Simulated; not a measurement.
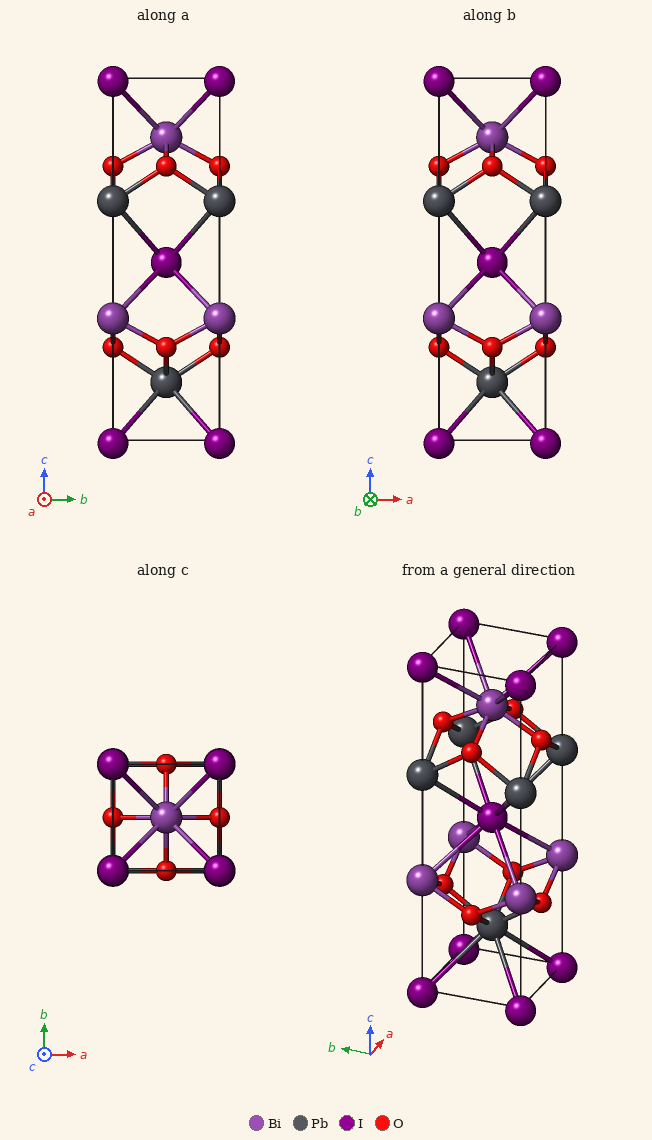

Drawn in the ball-and-stick manner and seen along the a axis, along the b axis, along the c axis and from a general direction. The conventional unit cell is drawn as a box.

Cell: a = 4.01 Å, b = 4.01 Å, c = 13.62 Å, α = 90.00°, β = 90.00°, γ = 90.00°.

Bonding distances used: Bi–I up to 3.73 Å, Bi–O up to 2.78 Å, I–Pb up to 3.70 Å, O–Pb up to 2.76 Å (cut-off distances).

Formula?

BiPbIO2. The cell holds 2 Bi, 2 Pb, 2 I, 4 O, counting shared atoms by their share.

Which of the Bravais lattices applies?

Body-centred tetragonal.

Determine the space group.

I4mm (No. 107), with Bi on 2a, Pb on 2a, I on 2a and O on 4b.

Starting structure: a structure listed in the Materials Project. The structure drawn was relaxed with the program, DFT PBEsol, scalar-relativistic, plane waves, PAW.

Timing: the PBEsol cell relaxation behind this (5 atoms in its input) took 4.2 min (wall time) on 4 threads of Arm Neoverse N1, with a peak memory of 0.7 GiB. The host was shared with other jobs. The program was a development build.
